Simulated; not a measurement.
# Run report: Si, single-point calculation

Si (4 atoms in the cell), computed with DFT PBE, scalar-relativistic, plane waves, PAW, PAW set soft_1, no spin polarisation.

The structure derives from a Materials Project entry. Figures and captions count atoms from 1; the log counts them from 0 in places.

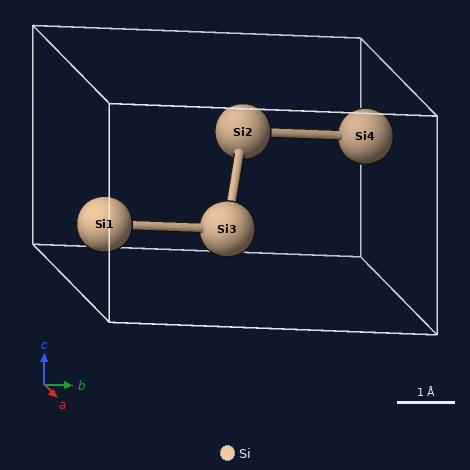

The input geometry (ball-and-stick view of the cell of the calculation, set on other vectors, seen at an oblique angle; atoms are numbered from 1 in the order of the input). An atom can appear more than once, as a periodic image.

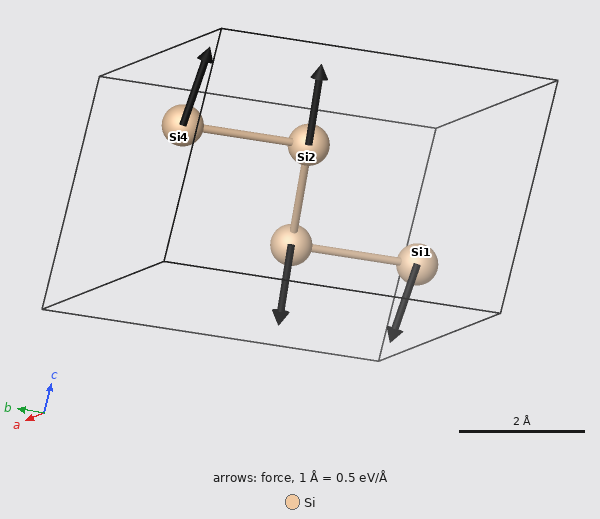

Forces on the atoms as black arrows (ball-and-stick view of the cell of the calculation, set on other vectors, seen at an oblique angle; atoms are numbered from 1 in the order of the input). The largest act on all 4 Si atoms (0.67 eV/Å). The geometry is not a stationary point of this energy.

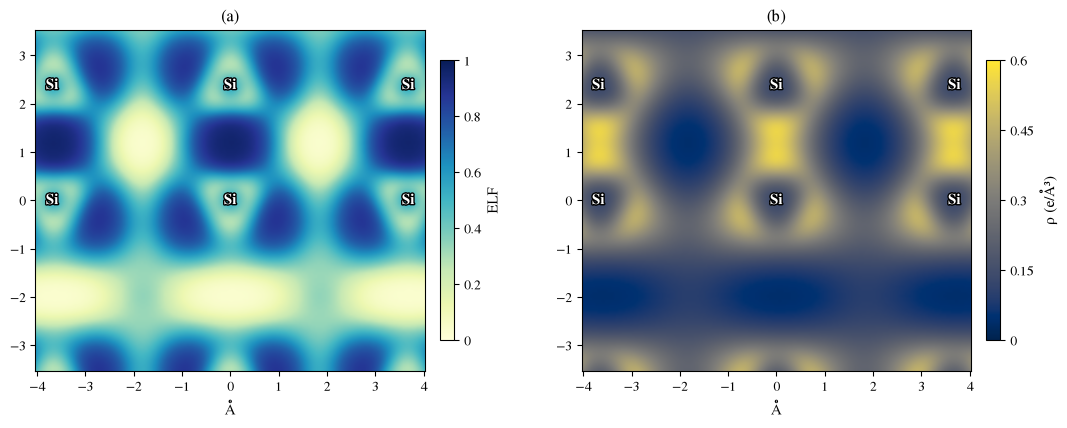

(a) electron localisation function; (b) valence pseudo-density on the (001) plane of the conventional cell. The section cuts through Si sites. Away from the nuclei the density in this plane falls to 0.04 e/Å³ at its lowest. The fields are those of the smooth PAW valence density.

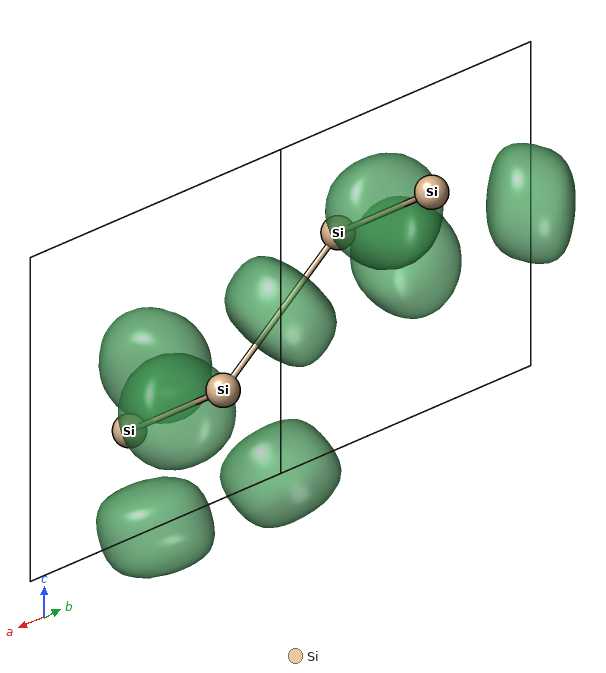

Isosurface of the ELF at 0.8 (green), seen along [110]. Only the valence region is drawn (cores and ρ < 0.01 e/Å³ removed). Sticks mark near contacts. The outline is the cell set on symmetry axes. Values along some short contacts: Si–Si (2.29 Å): the ELF peaks at about 0.95 between the atoms, as expected for localised, shared-pair bonding.

The input that produced these results follows, with the program's output.

Input
```yaml
crystal:
  lattice:
    - [3.9858700817, -0.1155324661, 0.0]
    - [-2.0929890915, 3.2761715285, 0.0]
    - [0.0, 0.0, 6.3646810974]
  atoms:
    - { symbol: Si, position: [0.3333333333, 0.6666666667, 0.0629320729] }
    - { symbol: Si, position: [0.6666666667, 0.3333333333, 0.5629320729] }
    - { symbol: Si, position: [0.3333333333, 0.6666666667, 0.4370679271] }
    - { symbol: Si, position: [0.6666666667, 0.3333333333, 0.9370679271] }
basis:
  ecutwfc: 420
kpoints:
  mp_grid: { grid: [12, 12, 6] }
hamiltonian:
  xc: pbe
  pseudopotentials: { kind: paw, paw: { folder: soft_1 } }
scf:
  occupations: { method: gaussian, width: 0.05 }
output:
  forces: true
  stress: true
  eigenvalues: true
  write_density: true
  write_potential: true
  elf: true
  volumetric_format: npy
```

Command:
```bash
dft run input.yaml --threads 2 --pin off --max-ram 4096MiB --backend cpu --events-out ev --progress --plain --runs-dir out
```

The program's output
```
Engine: dft, aarch64-unknown-linux-gnu
Pseudopotentials: kind: paw
Pseudopotential: Si, paw, valence charge 4, recommended cutoff 420 eV (normal), [file]
Functional definition: PBE
  parameter kappa = 0.804
  parameter beta = 0.06672455060314922
  exchange = pbe_x(kappa = kappa, mu = beta*pi^2/3)
  correlation = pbe_c(beta = beta)
Crystal: 4 atoms, lattice volume = 81.573 Å³
Basis set: ecut = 420 eV, 1599 PW (Γ), exchange–correlation on 54×54×90 points (8 copies of the dense FFT grid, shifted against one another)
Bands: 12, of which v1, the nominal top of the filled ones, is band 8 counted from 1 (7 counted from 0)
Symmetry: 4 space group operations
Space group: P21/m (ITA 11), of the structure as read, at distance tolerance 4.3e-5 Å
k-points: 296 of 864
Non-local potential: Si, projectors of the file, l = 0: 2, l = 1: 2, l = 2: 1
PAW form: soft (Blöchl's): semilocal exchange-correlation on the pseudo side does not see the compensation charge
PAW one-centre angular grid: Si, 110 points (default); XC on 64 Gauss nodes
Initial density: superposition of atomic densities (chi_scale 0.1, normalization cell)
Initial wavefunctions: pseudopotential atomic-orbital guess
Functional: x = pbe(κ = 0.804, μ = 0.2195149727645171), c = pbe(β = 0.06672455060314922)
SCF iter   1: F=—  HF=-2543.393124 eV  |F-HF|=—  |Δ(HF+E_count)|=         —  Δρ=4.56e-2  dr2=1.58e0  ethr=3.10e-3  ⟨swp⟩=7.3  Hψ=28564  notcnv=0
preconditioner: auto → none  [insulator: Δε(μ)=0.292 eV  Ē_g=7.924 eV  σ=0.050 eV  W_gap=1.00  n_scr=14 (ndim 8)  ℏωp=16.4 eV  f_vac=0.000  D(μ)=0.00/eV (n_scr^D=0)  ε∞_Penn≈5.3]
SCF iter   2: F=—  HF=-2543.062628 eV  |F-HF|=—  |Δ(HF+E_count)|=   3.30e-1  Δρ=1.99e-2  dr2=2.55e-1  ethr=3.10e-3  ⟨swp⟩=3.2  Hψ=9457  notcnv=0
SCF iter   3: F=—  HF=-2543.019697 eV  |F-HF|=—  |Δ(HF+E_count)|=   4.29e-2  Δρ=1.98e-3  dr2=2.45e-3  ethr=1.60e-3  ⟨swp⟩=1.7  Hψ=3856  notcnv=0
SCF iter   4: F=—  HF=-2543.019997 eV  |F-HF|=—  |Δ(HF+E_count)|=   3.00e-4  Δρ=3.03e-4  dr2=7.93e-5  ethr=1.53e-5  ⟨swp⟩=2.4  Hψ=6695  notcnv=0
SCF iter   5: F=—  HF=-2543.020002 eV  |F-HF|=—  |Δ(HF+E_count)|=   5.50e-6  Δρ=7.03e-5  dr2=2.76e-6  ethr=4.96e-7  ⟨swp⟩=2.2  Hψ=5680  notcnv=0
SCF iter   6: F=-2543.020007 eV  HF=-2543.020007 eV  |F-HF|=4.67e-9  |Δ(HF+E_count)|=   4.42e-6  Δρ=7.28e-6  dr2=6.68e-8  ethr=6.25e-10  ⟨swp⟩=9.0  Hψ=30550  notcnv=0
SCF 1 converged in 6 iterations: F = -2543.020007 eV  dr2 = 6.68e-8
  greatest PAW one-centre occupation: 0.624 electrons in one spin orbital (limit 2), on the Si atom at site 3 (counted from 0), in its partial waves of l = 0
SCF converged after 6 iterations
Free energy (F): -2543.020007 eV
Harris-Foulkes:  -2543.020007 eV  (|F-HF|=4.67e-9)
Internal energy: -2543.019804 eV  (E = F + TS)
E sigma→0 (E₀):  -2543.019905 eV
Entropy (-TS):   -0.000202 eV (-0.051 meV/atom)
Fermi energy:    6.378449 eV
--- Per-component energies (eV) ---
  E_band       = 16.318282
  E_kinetic    = 161.606001
  E_local      = -101.908311  (includes V_loc(G=0)·N_el)
  E_nonlocal   = 90.876331
  E_hartree    = 31.106069
  E_xc         = -225.183892
  E_vxc        = -190.145114  (∫ρ·V_xc dr)
  E_paw        = -2046.217552  (= ΣΔE_a)
  E_vpaw       = -6.322208  (= ΣTr[D̂ρ^β])
  E_aug_tail   = 0.000150  (compensation charges beyond the density's cutoff)
  E_ewald      = -453.298599
  E_smearing   = -0.000202  (= −TS)
  E_closure    = 0.000000  (closes the sum)
  Σ components = -2543.020007   (vs F -2543.020007, Δ=0.00e0)
--- Forces (eV/Å), atoms counted from 1 ---
  atom   1  Si     0.35554606    -0.56663742     0.06815735
  atom   2  Si    -0.35554606     0.56663742     0.06815735
  atom   3  Si     0.35554606    -0.56663742    -0.06815735
  atom   4  Si    -0.35554606     0.56663742    -0.06815735
  max |Σ_I F_I| component: 1.11e-16 eV/Å
--- Stress (GPa, compression-positive) ---
       -4.998630       4.908905       0.000000
        4.908905       6.842859       0.000000
        0.000000       0.000000       0.062848
  P = ⅓ Tr σ = 0.6357 GPa (6.357 kbar)
--- Band table (eV; the first three rows and the last of 296) ---
  k-point 0: bands = ["-5.8363", "-3.5975", "-0.8827", "4.5372", "5.0238", "5.9379", "6.0974", "6.4854", "6.8284", "8.2211", "8.5341", "8.8901"]
  k-point 1: bands = ["-5.7479", "-3.9109", "-0.4028", "4.5782", "5.0336", "5.1597", "5.9202", "6.3280", "6.9445", "8.3518", "8.7094", "9.0398"]
  k-point 2: bands = ["-5.4855", "-4.5035", "0.6845", "3.5402", "4.8443", "5.2960", "5.5456", "5.9775", "7.2374", "8.2073", "8.6731", "9.4050"]
  k-point 295: bands = ["-3.3348", "-3.3348", "-0.8564", "-0.8564", "3.7239", "3.7239", "4.4391", "4.4391", "7.5241", "7.5241", "8.1749", "8.1749"]
```

Summary

- outcome: converged
- space group (tolerance 0.01 Å): P2₁/m (11)
- electrons treated: 16
- free energy: −2543.0200 eV
- Fermi energy: 6.378 eV
- gap on the k-point mesh: none (metallic)
- pressure: 0.64 GPa
- largest force (length of the vector): 0.672 eV/Å
- hardware: 2 threads of Arm Neoverse N1, 98 GiB of memory available, shared host
- wall time: 20 s (CPU time 39 s)
- peak memory: 0.51 GiB
